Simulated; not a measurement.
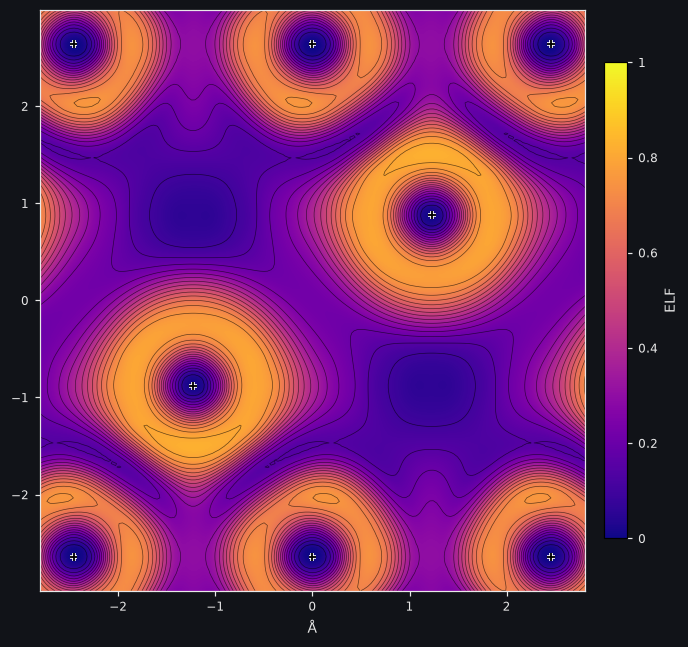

The ELF on a plane through atoms (crosses mark nuclei in the plane).

Method: Kohn-Sham DFT of a periodic cell, PBE, built-in PAW.

Candidates:
A. Mo₂N, a = 4.20 Å, b = 4.20 Å, c = 8.00 Å, α = 90.00°, β = 90.00°, γ = 90.00°. Space group I4₁/amd; not relaxed (largest force 0.4 eV/Å); computed pressure about 11 GPa in this cell.
B. TaN, a = 3.05 Å, b = 3.05 Å, c = 4.92 Å, α = 90.00°, β = 90.00°, γ = 120.00°. Space group P6₃/mmc; computed pressure about 59 GPa in this cell.
C. SiO₂, a = 4.95 Å, b = 4.95 Å, c = 7.31 Å, α = 90.00°, β = 90.00°, γ = 90.00°. Space group I-42d; a cell that goes back to a database of computed crystals (as listed there, or changed since), not necessarily the ambient phase; computed pressure about 4 GPa in this cell.

> Which system is this?

Candidate B: TaN on the (110) plane of the conventional cell, which holds Ta and N. Ta–N (2.15 Å): the ELF peaks at about 0.80 in the valence shell of N, 0.6 Å from its nucleus, and is about 0.15 at the midpoint: no shared electron pair shows on this line. Ta–Ta (2.46 Å): the ELF is about 0.30 at the midpoint (no shared electron pair shows on this line).

Timing: 3 timed runs behind this (PBE single point; inputs of 4 to 6 atoms) took 2.7 to 15 s of wall time each, on 1 to 2 threads of various AMD EPYC and Intel Xeon processors. The hosts were shared, so the times are rough. The program was a development build.
